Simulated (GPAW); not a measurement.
# CuO (Tenorite) (C2/c) in GPAW: settings compared

Aim: see how the results for CuO (Tenorite) move with the level of theory and the settings. Levels: PBE, LDA. Tasks: single point.

All numbers are computed with GPAW 26.7.0; they aren't measurements. Logs are shortened: lines on timing, memory, paths and dates and some standing lists are left out, and cuts for length are marked. The log counts tension as positive stress, the text compression.

### 1 The structure

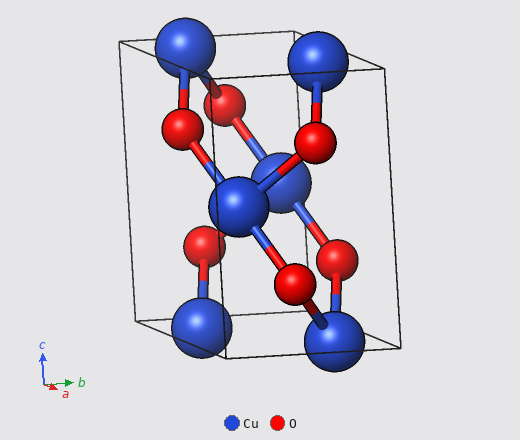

The structure, seen slightly off an axis (copper blue, oxygen red).

### 2 Single point, PBE

Input file run.py:

```python
from ase.dft.bandgap import bandgap
from ase.io import read, write
from ase.units import GPa
from gpaw import GPAW, PW

atoms = read('CuO.xyz')

calc = GPAW(mode=PW(600),
            xc='PBE',
            kpts={'size': (8, 8, 4), 'gamma': True},
            occupations={'name': 'fermi-dirac', 'width': 0.05},
            nbands=33,
            maxiter=120,
            txt='gpaw.txt')
atoms.calc = calc
energy = atoms.get_potential_energy()
forces = atoms.get_forces()
stress = atoms.get_stress()
calc.write('gs.gpw')
write('result.traj', atoms)
print(f'Energy: {energy:.6f} eV')
print('Forces (eV/A):')
print(forces.round(4))
print('Stress (GPa):', (stress / GPa).round(3))
print('Fermi level:', round(calc.get_fermi_level(), 4), 'eV')
print(f'Gap: {bandgap(calc)[0]:.4f} eV, direct: {bandgap(calc, direct=True)[0]:.4f} eV')
```

Input file CuO.xyz:

```xyz
4
Lattice="2.3418500000 -1.7113000000 0.0000000000 2.3418500000 1.7113000000 0.0000000000 -0.8500274268 0.0000000000 5.0578693947" Properties=species:S:1:pos:R:3 pbc="T T T"
Cu     0.7459112866     -0.8556500000      2.5289346974
Cu     1.1709250000      0.8556500000      0.0000000000
O      1.7043294299      0.2792841600      3.7934020460
O      2.1293431433     -0.2792841600      1.2644673487
```

Potentials or basis: GPAW PAW data sets (gpaw-data 1.2.1), pw.

Command:

```sh
> OMP_NUM_THREADS=1 python run.py
```

gpaw.txt:

```text
__  _  _
 | _ |_)|_||  |
 |__||  | ||/\| - 26.7.0

Input parameters:
  mode=PW(ecut=600.0),
  kpts=MonkhorstPack(size=(8, 8, 4), gamma=True),
  maxiter=120,
  nbands=33,
  occupations=Occupations(name='fermi-dirac', width=0.05),
  xc=XC(name='PBE')

Diagonalizing LCAO Hamiltonian
Converting LCAO to pw mode

          O

       Cu
           O
         Cu

Atoms  # Å, Bohr magnetons
|   | symbol |        x |         y |        z |    initial magnetic moments |
|---|--------|----------|-----------|----------|-----------------------------|
| 0 |     Cu | 0.745911 | -0.855650 | 2.528935 | ( 0.0000,  0.0000,  0.0000) |
| 1 |     Cu | 1.170925 |  0.855650 | 0.000000 | ( 0.0000,  0.0000,  0.0000) |
| 2 |      O | 1.704329 |  0.279284 | 3.793402 | ( 0.0000,  0.0000,  0.0000) |
| 3 |      O | 2.129343 | -0.279284 | 1.264467 | ( 0.0000,  0.0000,  0.0000) |

Unit cell  # Å
| periodic |         x |         y |        z |  lengths |    angles |
|----------|-----------|-----------|----------|----------|-----------|
|      yes |  2.341850 | -1.711300 | 0.000000 | 2.900484 | 97.690119 |
|      yes |  2.341850 |  1.711300 | 0.000000 | 2.900484 | 97.690119 |
|      yes | -0.850027 |  0.000000 | 5.057869 | 5.128800 | 72.314715 |

Number of symmetries: 2
Symmetry operations  # r_c * U_cc + t_c -> r_c
|   | kind |            matrix            |
|---|------|------------------------------|
| 0 |  E   |  1, 0, 0,  0, 1, 0,  0, 0, 1 |
| 1 |  i   | -1, 0, 0,  0,-1, 0,  0, 0,-1 |

BZ-sampling:
  Number of BZ points: 256
  Number of IBZ points: 132

  Monkhorst-Pack size: [8, 8, 4]
  Monkhorst-Pack shift: [0.0625, 0.0625, 0.125]

K-points  # in reciprocal-cell coordinates
|     |                                coordinates |     weight |
|-----|--------------------------------------------|------------|
|   0 | (  0.00000000,   0.00000000,   0.00000000) | 0.00390625 |
|   1 | (  0.00000000,   0.00000000,   0.25000000) | 0.00781250 |
|   2 | (  0.00000000,   0.00000000,   0.50000000) | 0.00390625 |
|   3 | (  0.00000000,   0.12500000,  -0.25000000) | 0.00781250 |
|   4 | (  0.00000000,   0.12500000,   0.00000000) | 0.00781250 |
|   5 | (  0.00000000,   0.12500000,   0.25000000) | 0.00781250 |
|   6 | (  0.00000000,   0.12500000,   0.50000000) | 0.00781250 |
|   7 | (  0.00000000,   0.25000000,  -0.25000000) | 0.00781250 |
|   8 | (  0.00000000,   0.25000000,   0.00000000) | 0.00781250 |
|   9 | (  0.00000000,   0.25000000,   0.25000000) | 0.00781250 |
| ... |                                            |            |
| 131 | (  0.50000000,   0.50000000,   0.50000000) | 0.00390625 |

Plane wave coefficients: 1365
Cutoff: 600.0 eV

Spin-components: 1 (collinear spins)
Bands:           33
Projectors:      22
Spin-degeneracy: 2
Datatype:        complex128

Parallelization:
  kpt:    1
  domain: 1
  band:   1

Density:
  Valence electrons: 34.0
  Components: 1
  Grid points: [18 18 30]
  Charge: 0.0  # |e|

Potential:
  Grid points: [18 18 30]

species:
  Cu:
    name:    Copper
    Z:       29.0
    valence: 11
    core:    18
    charge:  0.0  # [|e|]
    compensation charges:
      type: gauss
      rc: 0.33  # [Å]
      lmax: 2
    cutoffs:
      filter: 2.06  # [Å]
      core: 2.43  # [Å]
    projectors
    | kind |    occ | energy [eV] | rcut [Å] |
    |------|--------|-------------|----------|
    |   4s |  1.000 |      -4.609 |    1.164 |
    |   4p |  0.000 |      -0.698 |    1.164 |
    |   3d | 10.000 |      -5.039 |    1.058 |
    |    s |        |      22.603 |    1.164 |
    |    p |        |      26.513 |    1.164 |
    |    d |        |      22.172 |    1.058 |

    Using partial waves for Cu as LCAO basis

  O:
    name:    Oxygen
    Z:       8.0
    valence: 6
    core:    2
    charge:  0.0  # [|e|]
    compensation charges:
      type: gauss
      rc: 0.21  # [Å]
      lmax: 2
    cutoffs:
      filter: 1.17  # [Å]
      core: 0.83  # [Å]
    projectors
    | kind |    occ | energy [eV] | rcut [Å] |
    |------|--------|-------------|----------|
    |   2s |  2.000 |     -23.961 |    0.688 |
    |   2p |  4.000 |      -9.029 |    0.598 |
    |    s |        |       3.251 |    0.688 |
    |    p |        |      18.182 |    0.598 |
    |    d |        |       0.000 |    0.619 |

    Using partial waves for O as LCAO basis

Reference energy: -94124.608285  # eV

eigensolver:
  PPCG
  Converge bands: occupied
  niter=2

density mixing:
  MSR1-Mixer
  Pratt-step length: 0.05
  Maximum mixing coefficient: 0.75
  Old densities: 10
  SVD Regularization: 0.005
  Good broyden scale: 1.0
  Trust region scale: 1.0
  Backstep threshold: 4.0
  History deletion threshold: 6.0
  Fourier metric: weight=20.0, sigma=0.015

occupation numbers:
  Fermi-Dirac:
    width: 0.0500  # eV

poisson solver:
  ecut: 4800.0  # eV

xc functional:
  name: PBE with 2 nearest neighbor stencil

convergence criteria:
- Maximum [total energy] change in last 3 cyles: 0.0005 eV / valence electron
- Maximum integral of absolute [dens]ity change: 0.0001 electrons / valence electron
- Maximum integral of absolute [eigenst]ate change: 4e-08 eV^2 / valence electron
maximum number of iterations: 120

SCF iterations
|iter     | |      energy | eigst |  dens |
|---------|-|-------------|-------|-------|
|iter:   1| |  -25.598316 | -0.00 |       |
|iter:   2| |  -23.118340 | -1.94 | -0.89 |
|iter:   3| |  -19.655276 | -1.32 | -0.99 |
|iter:   4| |  -19.602193 | -3.40 | -1.59 |
|iter:   5| |  -19.571808 | -3.25 | -1.75 |
|iter:   6| |  -19.596781 | -3.70 | -2.33 |
|iter:   7| |  -19.566474 | -3.99 | -2.00 |
|iter:   8| |  -19.566455 | -5.97 | -2.99 |
|iter:   9| |  -19.566479c| -5.64 | -3.14 |
|iter:  10| |  -19.566474c| -7.36 | -4.04c|
|iter:  11| |  -19.566474c| -7.43c| -4.68c|

Converged in 11 steps
Energy contributions relative to reference atoms: (reference = -94124.608285)

Energy contributions:
  Kinetic:           2.519450
  Coulomb:          -7.274191
  Zero:              0.402627
  External:          0.000000
  Xc:              -15.205465
  Entropy:          -0.017789
  Spinorbit:         0.000000
  ----------------------------
  Free energy:     -19.575368
  Extrapolated:    -19.566474

dipole moment: (-8.308735, 0.000001, -10.961945)  # |e|*Ang

Fermi level: 6.565
Eigenvalues  # (at kpt = [0.000, 0.000, 0.000])
| band index |      eig [eV] | occ [0-2] |
|------------|---------------|-----------|
|          0 |       -13.387 |     2.000 |
|        ... |               |           |
|          8 |         3.474 |     2.000 |
|          9 |         3.566 |     2.000 |
|         10 |         3.874 |     2.000 |
|         11 |         3.921 |     2.000 |
|         12 |         4.152 |     2.000 |
|         13 |         4.322 |     2.000 |
|         14 |         4.380 |     2.000 |
|         15 |         4.883 |     2.000 |
|         16 |         6.762 |     0.039 |
|         17 |         7.498 |     0.000 |
|         18 |         8.272 |     0.000 |
|         19 |        12.583 |     0.000 |
|         20 |        14.719 |     0.000 |
|         21 |        19.928 |     0.000 |
|         22 |        22.260 |     0.000 |
|         23 |        22.987 |     0.000 |
|        ... |               |           |
|         32 |        30.138 |     0.000 |

No gap
No difference between direct/indirect transitions

Forces  # eV/Ang
|        x |        y |        z |
|----------|----------|----------|
|  0.00000 |  0.00000 |  0.00000 |  # Cu   0
|  0.00000 |  0.00000 |  0.00000 |  # Cu   1
| -0.00000 | -0.19453 |  0.00002 |  # O    2
|  0.00000 |  0.19453 | -0.00002 |  # O    3

Stress tensor  # eV/Ang^3
|         x |         y |         z |
|-----------|-----------|-----------|
| -0.025360 |  0.000001 |  0.009478 |
|  0.000001 | -0.025812 |  0.000000 |
|  0.009478 |  0.000000 | -0.022841 |

# Writing to gs.gpw (mode='')
```

Wall time 2.5 min (1 thread of Arm Neoverse V1, shared host); peak memory 0.27 GiB.

What came out:

```
Free energy            : -19.5754 eV
Pressure               : 4.0 GPa
Largest force          : 0.195 eV/Å
Band gap on the k mesh : none (metal or under the smearing width)
```

Forces on the atoms (eV/Å):
```
Cu   0.000  0.000  0.000
Cu   0.000  0.000  0.000
O    0.000 -0.195  0.000
O    0.000  0.195  0.000
```

Stress tensor (GPa, compression positive):
```
 4.06  0.00 -1.52
 0.00  4.14  0.00
-1.52  0.00  3.66
```

Caveat: the cutoff is short for stress and forces, so pressures can be off by a GPa or more; the run has no spin polarisation, though such a crystal can be magnetic; semilocal functionals often make such compounds metallic where correlation or magnetic order opens a gap, which also shifts bond lengths.

### 3 Single point, LDA (volume scaled by 0.92)

Input file run.py:

```python
from ase import Atoms
from ase.dft.bandgap import bandgap
from ase.io import write
from ase.units import GPa
from gpaw import GPAW, PW

atoms = Atoms(['Cu', 'Cu', 'O', 'O'],
              cell=[[2.2776571427, -1.6643912583, 0.0],
                    [2.2776571427, 1.6643912583, 0.0],
                    [-0.8267271773, 0.0, 4.9192272578]],
              scaled_positions=[[0.5, 0.0, 0.5],
                                [0.0, 0.5, 0.0],
                                [0.4184, 0.5816, 0.75],
                                [0.5816, 0.4184, 0.25]],
              pbc=True)

calc = GPAW(mode=PW(650),
            xc='LDA',
            kpts={'size': (7, 7, 4), 'gamma': True},
            occupations={'name': 'fermi-dirac', 'width': 0.05},
            nbands=33,
            convergence={'density': 1e-05, 'energy': 1e-05},
            maxiter=80,
            txt='gpaw.txt')
atoms.calc = calc
energy = atoms.get_potential_energy()
forces = atoms.get_forces()
stress = atoms.get_stress()
calc.write('gs.gpw')
write('result.traj', atoms)
print(f'Energy: {energy:.6f} eV')
print('Forces (eV/A):')
print(forces.round(4))
print('Stress (GPa):', (stress / GPa).round(3))
print('Fermi level:', round(calc.get_fermi_level(), 4), 'eV')
print(f'Gap: {bandgap(calc)[0]:.4f} eV, direct: {bandgap(calc, direct=True)[0]:.4f} eV')
```

Potentials or basis: the program's PAW data sets (release 1.2.1) made for this functional, pw.

Command:

```sh
> OMP_NUM_THREADS=1 python run.py
```

It took 77 s on 1 thread of AMD EPYC 7B13 (Zen 3), shared host; peak memory 0.24 GiB.

It converged, with:

- Free energy: -23.3599 eV
- Pressure: 7.1 GPa
- Largest force: 0.130 eV/Å
- Band gap on the k mesh: none (metal or under the smearing width)

Forces on the atoms (eV/Å):
```
Cu   0.000  0.000  0.000
Cu   0.000  0.000  0.000
O    0.000 -0.130  0.000
O    0.000  0.130  0.000
```

Stress tensor (GPa, compression positive):
```
 7.24  0.00 -2.43
 0.00  6.31  0.00
-2.43  0.00  7.88
```

Levels at points of the mesh, in eV from the Fermi level:
```tsv
k point	band 15	band 16	band 17	band 18	band 19	band 20
(0.00, 0.00, 0.00)	-2.45	-1.85	0.22	1.02	2.05	6.06
(0.00, 0.00, 0.50)	-1.71	-1.71	0.22	0.22	4.23	4.23
```

Caveat: the cutoff is short for stress and forces, so pressures can be off by a GPa or more; the run has no spin polarisation, though such a crystal can be magnetic; semilocal functionals often make such compounds metallic where correlation or magnetic order opens a gap, which also shifts bond lengths.
